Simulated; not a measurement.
## Run report: C, single-point calculation

The run: single-point calculation of C (2 atoms in the cell). Method and program: DFT PBE+D3(BJ), scalar-relativistic, plane waves, PAW, no spin polarisation.

The structure derives from an entry of the Crystallography Open Database. It belongs to a series of runs on one base structure; here: band edges of the strained film's bulk.

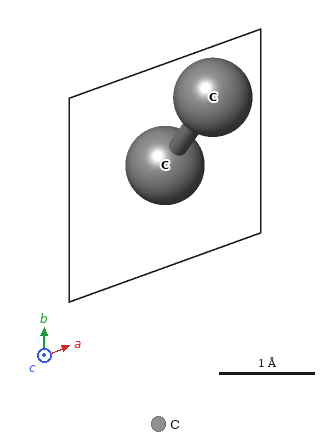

*The structure as given in the input (ball-and-stick view of the reduced cell, along the c axis). An atom can appear more than once, as a periodic image.*

Near neighbours in the periodic cell (some may lie outside the picture): C has 4 C at 1.51 to 1.54 Å.

Key numbers

| quantity | value |
| --- | --- |
| outcome | converged |
| space group (tolerance 0.01 Å) | R-3m (166) |
| electrons treated | 8 |
| free energy | −501.9624 eV |
| Fermi energy | 16.315 eV |
| gap on the k-point mesh | 4.21 eV |
| gap on the band path | 4.18 eV |
| pressure | 18.31 GPa |
| largest force (length of the vector) | under 0.001 eV/Å |
| hardware | 2 threads of Intel Xeon (Granite Rapids), 192 GiB of memory available, shared host |
| wall time | 0.96 s (CPU time 1.6 s) |
| peak memory | 0.32 GiB |

Input
```yaml
crystal:
  lattice:
    - [2.4650495082, 0.0, 0.0]
    - [-1.2325247541, 2.1347954957, 0.0]
    - [-1.2325247541, 0.7115984986, 2.057784837]
  atoms:
    - { symbol: C, position: [0.5002358819, 0.4997641181, 0.5007076456] }
    - { symbol: C, position: [0.7497641181, 0.2502358819, 0.2492923544] }
basis:
  ecutwfc: 420
kpoints:
  mp_grid: { grid: [12, 12, 12] }
  band_path: { path: [VBM, CBM], npoints: 2 }
hamiltonian:
  xc: pbe
  dispersion: d3bj
scf:
  occupations: { method: gaussian, width: 0.02 }
output:
  forces: true
  stress: true
  eigenvalues: true
  write_density: true
  write_potential: true
  elf: true
  volumetric_format: npy
```

Command:
```bash
dft run input.yaml --threads 2 --pin off --max-ram 5120MiB --backend cpu --events-out ev --progress --plain --runs-dir out
```

Log
```
Engine: dft, x86_64-unknown-linux-gnu
Pseudopotentials: kind: paw
Pseudopotential: C, paw, valence charge 4, recommended cutoff 420 eV (normal), C.paw
Functional definition: PBE
  parameter kappa = 0.804
  parameter beta = 0.06672455060314922
  exchange = pbe_x(kappa = kappa, mu = beta*pi^2/3)
  correlation = pbe_c(beta = beta)
Crystal: 2 atoms, lattice volume = 10.829 Å³
Basis set: ecut = 420 eV, 193 PW (Γ), exchange–correlation on 36×36×36 points (8 copies of the dense FFT grid, shifted against one another)
Bands: 8, of which v1, the nominal top of the filled ones, is band 4 counted from 1 (3 counted from 0)
Symmetry: 12 space group operations
Space group: R-3m (ITA 166), of the structure as read, at distance tolerance 2.2e-5 Å
k-points: 189 of 1728
Non-local potential: C, projectors of the file, l = 0: 2, l = 1: 2, l = 2: 1
PAW form: soft (Blöchl's): semilocal exchange-correlation on the pseudo side does not see the compensation charge
PAW one-centre angular grid: C, 110 points (default); XC on 64 Gauss nodes
Initial density: superposition of atomic densities (neutral atoms: chi_scale 0, normalization atom), corrected by the library's trained network
Initial wavefunctions: pseudopotential atomic-orbital guess
Functional: x = pbe(κ = 0.804, μ = 0.2195149727645171), c = pbe(β = 0.06672455060314922)
SCF iter   1: F=—  HF=-501.962169 eV  |F-HF|=—  |Δ(HF+E_count)|=         —  Δρ=2.35e-3  dr2=1.60e-4  ethr=1.77e-3  ⟨swp⟩=5.3  Hψ=9971  notcnv=0
preconditioner: auto → none  [insulator: Δε(μ)=4.214 eV  Ē_g=20.320 eV  σ=0.020 eV  W_gap=1.00  n_scr=0 (ndim 8)  ℏωp=31.9 eV  f_vac=0.000  D(μ)=0.00/eV (n_scr^D=0)  ε∞_Penn≈3.5]
SCF iter   2: F=—  HF=-501.962360 eV  |F-HF|=—  |Δ(HF+E_count)|=   1.91e-4  Δρ=1.09e-3  dr2=2.55e-5  ethr=2.00e-6  ⟨swp⟩=2.3  Hψ=3756  notcnv=0
SCF iter   3: F=—  HF=-501.962441 eV  |F-HF|=—  |Δ(HF+E_count)|=   8.07e-5  Δρ=1.55e-4  dr2=6.45e-7  ethr=3.19e-7  ⟨swp⟩=2.7  Hψ=2248  notcnv=0
iter 4 did not close the SCF: its close was put off for the readings that it lacked (scf_convergence_deferred on its scf_iter line)
SCF iter   4: F=-501.962442 eV  HF=-501.962442 eV  |F-HF|=9.53e-9  |Δ(HF+E_count)|=   1.43e-6  Δρ=1.15e-5  dr2=5.92e-9  ethr=8.07e-9  ⟨swp⟩=2.4  Hψ=2211  notcnv=0
iter 5 did not close the SCF: its close was put off for the readings that it lacked (scf_convergence_deferred on its scf_iter line)
SCF iter   5: F=-501.962442 eV  HF=-501.962442 eV  |F-HF|=2.58e-11  |Δ(HF+E_count)|=   1.08e-8  Δρ=5.62e-7  dr2=1.68e-11  ethr=7.40e-11  ⟨swp⟩=2.1  Hψ=2252  notcnv=0
SCF iter   6: F=-501.962442 eV  HF=-501.962442 eV  |F-HF|=4.55e-13  |Δ(HF+E_count)|=  3.02e-11  Δρ=1.41e-7  dr2=5.77e-13  ethr=1.00e-12  ⟨swp⟩=3.4  Hψ=6052  notcnv=0
SCF 1 converged in 6 iterations: F = -501.962442 eV  dr2 = 5.77e-13
  greatest PAW one-centre occupation: 0.652 electrons in one spin orbital (limit 2), on the C atom at site 1 (counted from 0), in its partial waves of l = 0
NSCF: frozen V_eff on 32 k-points
NSCF: frozen V_eff on 32 k-points
NSCF: frozen V_eff on 32 k-points
NSCF: frozen V_eff on 32 k-points
NSCF: frozen V_eff on 13 k-points
NSCF: frozen V_eff on 13 k-points
NSCF: frozen V_eff on 8 k-points
NSCF: frozen V_eff on 13 k-points
NSCF: frozen V_eff on 13 k-points
NSCF: frozen V_eff on 13 k-points
NSCF: frozen V_eff on 4 k-points
NSCF: frozen V_eff on 10 k-points
NSCF: frozen V_eff on 4 k-points
NSCF: frozen V_eff on 10 k-points
NSCF: frozen V_eff on 4 k-points
NSCF: frozen V_eff on 3 k-points
SCF converged after 6 iterations
Free energy (F): -501.962442 eV
Harris-Foulkes:  -501.962442 eV  (|F-HF|=4.55e-13)
Internal energy: -501.962442 eV  (E = F + TS)
E sigma→0 (E₀):  -501.962442 eV
Fermi energy:    16.314602 eV
--- Per-component energies (eV) ---
  E_band       = 39.211199
  E_kinetic    = 187.819176
  E_local      = -119.081150  (includes V_loc(G=0)·N_el)
  E_nonlocal   = 53.919256
  E_hartree    = 26.150323
  E_xc         = -98.274961
  E_vxc        = -122.064632  (∫ρ·V_xc dr)
  E_paw        = -198.733423  (= ΣΔE_a)
  E_vpaw       = -13.682110  (= ΣTr[D̂ρ^β])
  E_aug_tail   = 0.000016  (compensation charges beyond the density's cutoff)
  E_ewald      = -353.360863
  E_disp       = -0.400816  (pairwise vdW)
  E_smearing   = -0.000000  (= −TS)
  E_closure    = -0.000000  (closes the sum)
  Σ components = -501.962442   (vs F -501.962442, Δ=0.00e0)
--- Forces (eV/Å), atoms counted from 1 ---
  atom   1  C     -0.00000000     0.00000000     0.00002509
  atom   2  C      0.00000000    -0.00000000    -0.00002509
  max |Σ_I F_I| component: 1.85e-17 eV/Å
--- Stress (GPa, compression-positive) ---
       27.466246       0.000000       0.000000
        0.000000      27.466246      -0.000000
        0.000000      -0.000000       0.006291
  P = ⅓ Tr σ = 18.3129 GPa (183.129 kbar)
--- Band table (eV; the first three rows and the last of 189) ---
  k-point 0: bands = ["-7.9452", "14.0919", "14.2072", "14.2072", "19.4472", "20.1056", "20.1056", "28.5628"]
  k-point 1: bands = ["-7.7531", "12.7089", "13.8992", "13.8992", "20.4181", "20.5134", "20.5134", "28.6712"]
  k-point 2: bands = ["-7.1790", "10.0170", "13.2183", "13.2183", "21.4123", "21.4123", "21.9194", "28.9952"]
  k-point 188: bands = ["0.0659", "2.0625", "5.8909", "7.9788", "22.8575", "24.1952", "28.8690", "29.1130"]
```

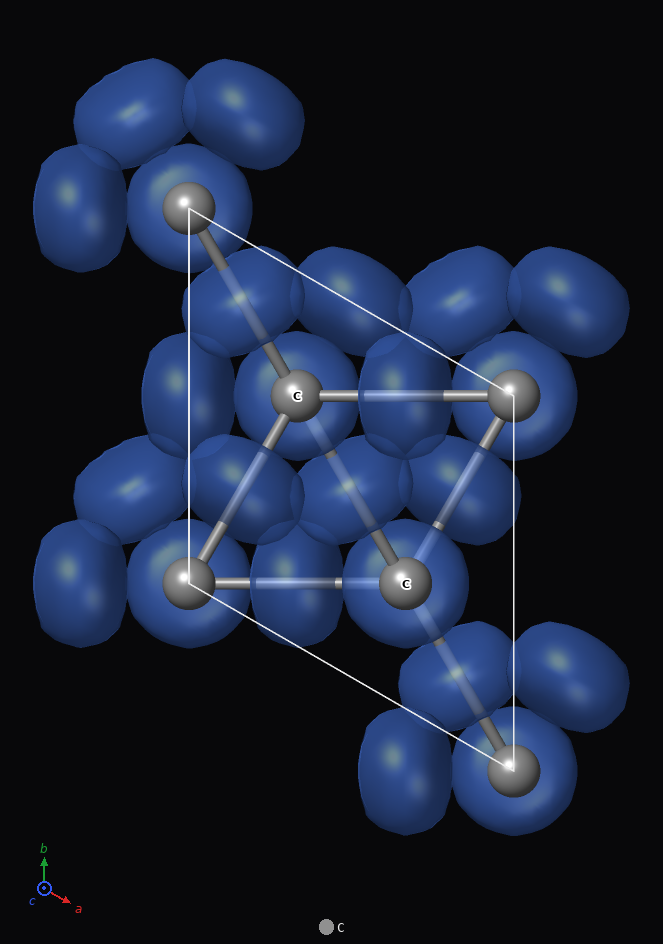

*Isosurface of the ELF at 0.8 (blue), seen along the c axis. Core shells and regions of very low density are left out. Sticks mark near contacts. The outline is the cell set on symmetry axes.*

The ELF exceeds this value in twelve regions between bonded C–C atoms (shared pairs), counted in one cell of 6 atoms.  Values along the shortest contacts: C–C (1.51 Å): the ELF peaks at about 0.95 between the atoms, which marks localised, shared-pair bonding. The fields are those of the smooth PAW valence density.

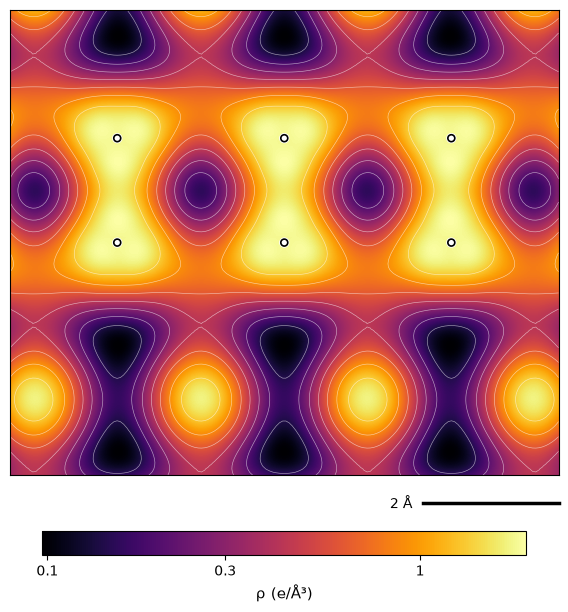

*Valence charge density (pseudo) on the (010) plane of the conventional cell. Circles mark the nuclei in the plane (C).*

The section cuts through C sites. C–C (1.54 Å): the density is about 1.6 e/Å³ at the midpoint. Away from the nuclei the density in this plane falls to 0.1 e/Å³ at its lowest.

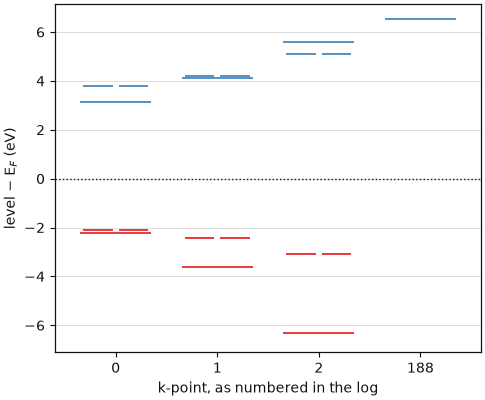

*Kohn–Sham levels near the Fermi level (dotted) at the few k-points that the log prints; levels within 0.02 eV of each other stand side by side.*

Among these points the highest filled and lowest empty levels are 5.24 eV apart; the gap on the full mesh, 4.21 eV, has an edge at a point that isn't printed.
